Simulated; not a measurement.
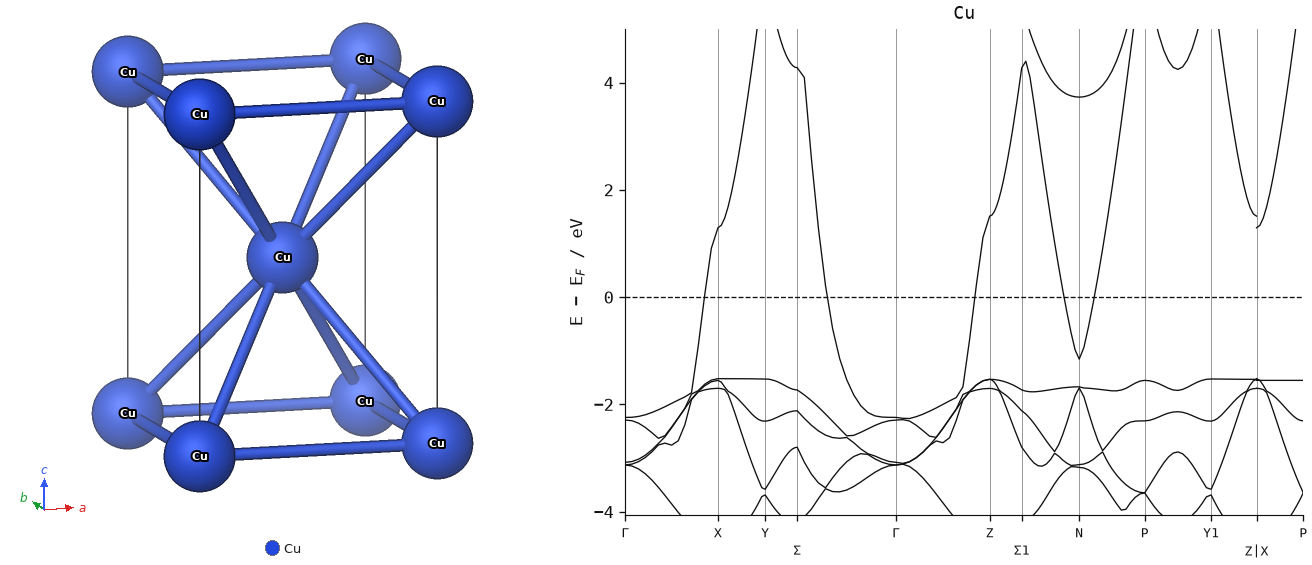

Band structure, beside the structure. Energies are counted from the Fermi level.

This input was run:

```yaml
crystal:
  lattice:
    - [0.0, 1.8075, 1.789425]
    - [1.8075, 0.0, 1.789425]
    - [1.8075, 1.8075, 0.0]
  atoms:
    - { symbol: Cu, position: [0.0, 0.0, 0.0] }
hamiltonian:
  xc: pbe
  pseudopotentials: { kind: paw }
kpoints:
  mp_grid: { grid: [11, 11, 11] }
  band_path:
    path:
      - [[0.0, 0.0, 0.0], [0.0, 0.5, 0.5], [0.2550760127, 0.5, 0.7550760127], [0.3775380063, 0.3775380063, 0.7550760127], [0.0, 0.0, 0.0], [-0.5, -0.5, 0.0], [-0.3775380063, -0.3775380063, 0.2449239873], [0.0, 0.0, 0.5], [-0.25, 0.25, 0.5], [-0.5, -0.2550760127, 0.2449239873], [-0.5, -0.5, 0.0]]
      - [[0.0, 0.5, 0.5], [-0.25, 0.25, 0.5]]
    npoints: 14
scf:
  occupations: { method: fermi_dirac, width: 0.05 }
  n_extra_bands: 6
output:
  forces: true
  stress: true
  eigenvalues: true
  fatbands: false
```

System: Cu, space group I4/mmm, 1 atom in the primitive cell.

Method: PBE, built-in PAW, no spin polarisation, no spin-orbit coupling, 11×11×11 k mesh, 420 eV cutoff, Fermi-Dirac smearing of 0.05 eV.

### Does this material conduct, going by its bands?

A metal: 1 band crosses the Fermi level along this path.

The k mesh is thin for a metal, so its Fermi level is uncertain. The cell is under a strain of −1 % (uniaxial). The cell is at 3 GPa in this functional. In reduced coordinates of the cell that was run, X is (0, 0.5, 0.5), Y is (0.255, 0.5, 0.755), Σ is (0.378, 0.378, 0.755), Z is (−0.5, −0.5, 0), Σ1 is (−0.378, −0.378, 0.245), N is (0, 0, 0.5), P is (−0.25, 0.25, 0.5) and Y1 is (−0.5, −0.255, 0.245).

Run time: the PBE band structure behind this needed 1.3 s on 2 threads of Arm Neoverse V2, with a peak memory of 0.27 GiB. The command was `dft run input.yaml --threads 2 --pin off --max-ram 5632MiB --backend cpu --events-out ev --progress --plain --runs-dir out`. The host was shared, and the program was a development build.
